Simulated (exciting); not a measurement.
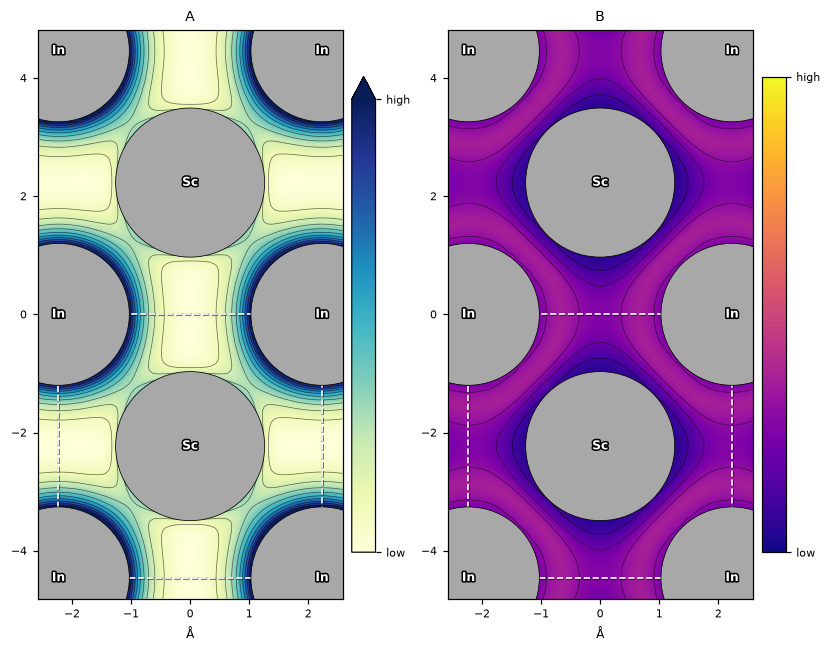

ScIn3: 2 fields on the (010) plane of the conventional cell, with unlabelled colour scales. Grey discs cover the atomic cores.

Space group Pm-3m.

Computed with Kohn-Sham DFT of a periodic cell, PBEsol, all-electron LAPW+lo, shipped species files (exciting).

```yaml
crystal:
  lattice:
    - [4.46000, 0.00000, 0.00000]
    - [0.00000, 4.46000, 0.00000]
    - [0.00000, 0.00000, 4.46000]
  atoms:
    - { symbol: In, position: [0.50000, 0.50000, 0.00000] }
    - { symbol: In, position: [0.50000, 0.00000, 0.50000] }
    - { symbol: In, position: [0.00000, 0.50000, 0.50000] }
    - { symbol: Sc, position: [0.00000, 0.00000, 0.00000] }
```

Q: Match the panels to the quantities (electron density and electron localisation function).

A: Panel A: electron density. Panel B: electron localisation function. From the grid: Sc–In (3.15 Å): the density is about 0.15 e/Å³ at the midpoint; the ELF is about 0.35 at the midpoint.

The PBEsol single point behind this (4 atoms in its input) took 12 min of wall time on one thread of Arm Neoverse V1. The command was `OMP_NUM_THREADS=1 exciting_smp`. The host was shared with other jobs, which can slow a run.
